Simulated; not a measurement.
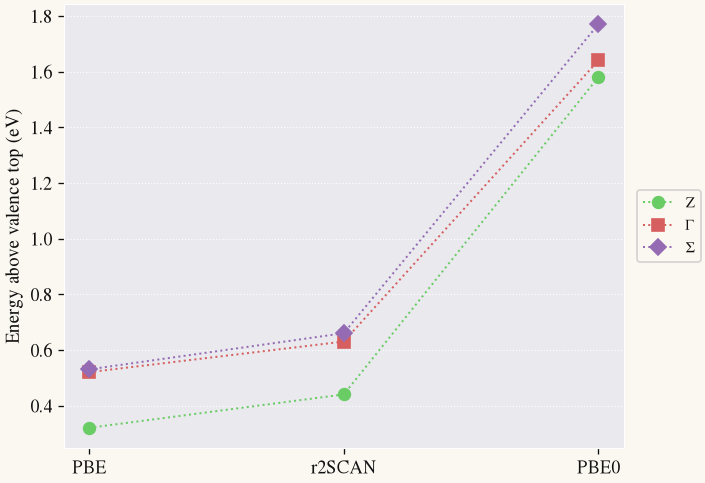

Lowest conduction level at each named k point, counted from the valence-band top at Γ, by several methods on one cell of Si$_{3}$NiP$_{4}$, space group I-42m (No. 121), 8 atoms in the primitive cell, relaxed with r2SCAN; a = 5.170 Å, c = 10.368 Å (tetragonal axes). All runs are without spin-orbit coupling and carry no moments. In reduced coordinates of the cell that was run, Z is (0.5, 0.5, −0.5) and Σ is (−0.312, 0.312, 0.312).

| method | program | Z (eV) | Γ (eV) | Σ (eV) |
| --- | --- | --- | --- | --- |
| PBE | unnamed code | 0.32 | 0.52 | 0.53 |
| r2SCAN | unnamed code | 0.44 | 0.63 | 0.66 |
| PBE0 | unnamed code | 1.58 | 1.64 | 1.77 |

Estimate the HSE06 values. It was run as: HSE06, built-in PAW set, 4×4×4 k mesh, 420 eV cutoff, fixed occupations.

HSE06 screens off the long-range part of PBE0's exact exchange, so it lies between PBE and PBE0, here 0.66 eV under PBE0 at Z. HSE06 gives 0.92 eV at Z, 0.99 eV at Γ and 1.12 eV at Σ, which is +0.60 eV from PBE at Z.

Does HSE06 shift these levels rigidly from PBE?

The shifts are +0.60 eV at Z, +0.47 eV at Γ and +0.59 eV at Σ, and at points that aren't plotted +0.63 eV (X), +0.72 eV (N), +0.71 eV (P) and +0.67 eV (Y): over the named points that both runs hold, a spread of 0.25 eV on a mean of 0.63 eV, so one shift doesn't describe them.

How do the methods rank at Z?

From low to high: PBE 0.32, r2SCAN 0.44, HSE06 0.92, PBE0 1.58 eV.

Settings. PBE: built-in PAW set, 8×8×8 k mesh, 420 eV cutoff, Fermi-Dirac smearing of 0.02 eV. r2SCAN: built-in PAW set, 8×8×8 k mesh, 500 eV cutoff, fixed occupations. PBE0: built-in PAW set, 4×4×4 k mesh, 420 eV cutoff, fixed occupations.

These are four of the 7 methods that were run on this cell. The cell comes from a database of computed structures, and whether it is the stable form of this composition wasn't checked. r2SCAN, HSE06 and PBE0: the PAW data sets were made with another functional. LDA, GGA and most meta-GGA functionals understate gaps. HSE06 and PBE0: the k mesh is coarse, so the values aren't converged, least of all with exact exchange. In reduced coordinates of the cell that was run, X is (0, 0, 0.5), N is (0, 0.5, 0), P is (0.25, 0.25, 0.25) and Y is (−0.124, 0.124, 0.5).

Wall time of the runs with 8 atoms in the input: PBE band structure, 40 s; PBE0 single point, 54 s; HSE06 single point, 56 s; r2SCAN single point, 63 s. They ran on 4 threads of AMD EPYC 9R45 (Zen 5) or Intel Xeon at 2.5 GHz (Skylake/Cascade Lake). Launch command of the longest: `dft run input.yaml --threads 4 --pin off --max-ram 7372MiB --backend cpu --events-out ev --progress --plain --runs-dir out`. The times give a sense of scale, and aren't a controlled comparison. The hosts were shared, so the times are rough. The program was a development build.
